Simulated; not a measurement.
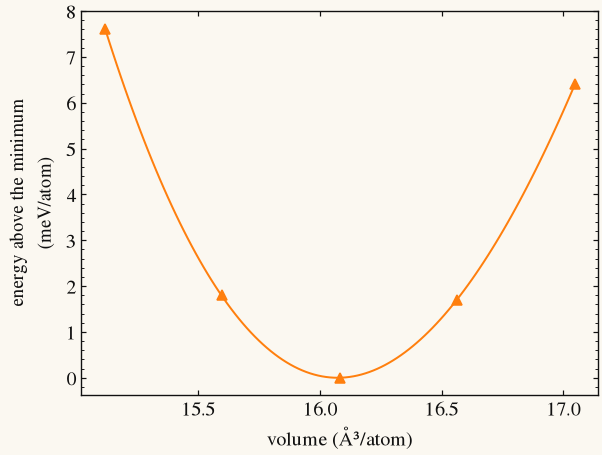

The picture above shows the energy above the minimum against volume for BaNaH₃Pd, space group P6_3/mmc (No. 194).

Structure:
```xyz
12
Lattice="6.0678 0.0000 0.0000 -3.0339 5.2549 0.0000 0.0000 0.0000 6.0521" Properties=species:S:1:pos:R:3 pbc="T T T"
Na    0.0000    0.0000    0.0000
Na    0.0000    0.0000    3.0260
Ba    3.0339    1.7516    1.5130
Ba    0.0000    3.5033    4.5391
H     0.0000    1.7746    1.5130
H     4.5310    0.8873    4.5391
H     1.4971    4.3676    1.5130
H     3.0339    3.4803    4.5391
H    -1.4971    4.3676    1.5130
H     1.5368    0.8873    4.5391
Pd    0.0000    3.5033    1.5130
Pd    3.0339    1.7516    4.5391
```

Computed with an electronic-structure code: third-order Birch-Murnaghan fit to density functional energies at scaled volumes of the given relaxed cell, shape and atoms relaxed at each volume; energies count from the fitted minimum; plane waves with PAW datasets, Γ-centred k mesh. Level: r2SCAN, no spin polarisation.

- wave cutoff: 500 eV
- k mesh: 6×6×6
- occupations: Gaussian
- smearing width: 0.02 eV

From this curve and the settings, what does the calculation give for the pressure and gap on the k mesh at the same points?

The pressure falls from 2.69 GPa at volume 15.116 Å³/atom to −1.99 GPa at 17.046 Å³/atom, and changes sign near 16.07 Å³/atom. The gap on the k mesh stays open and runs from 1.957 eV at volume 15.116 Å³/atom to 1.776 eV at 17.046 Å³/atom.

```csv
volume (Å³/atom),pressure (GPa),gap on the k mesh (eV)
15.116,2.69,1.957
15.599,1.22,1.926
16.081,-0.02,1.887
16.564,-1.07,1.831
17.046,-1.99,1.776
```

Wall-clock times with 12 atoms in the input, where recorded: r2SCAN fixed-volume relaxation (4 runs), 99 s to 2 min each; r2SCAN cell relaxation, 2.3 min. They ran on 2 threads (processor not recorded). Launch command: `dft run input.yaml --threads 2 --pin off --max-ram 5120MiB --backend cpu --events-out ev --progress --plain --runs-dir out`. The times give a sense of scale, and aren't a controlled comparison. The program was a development build.
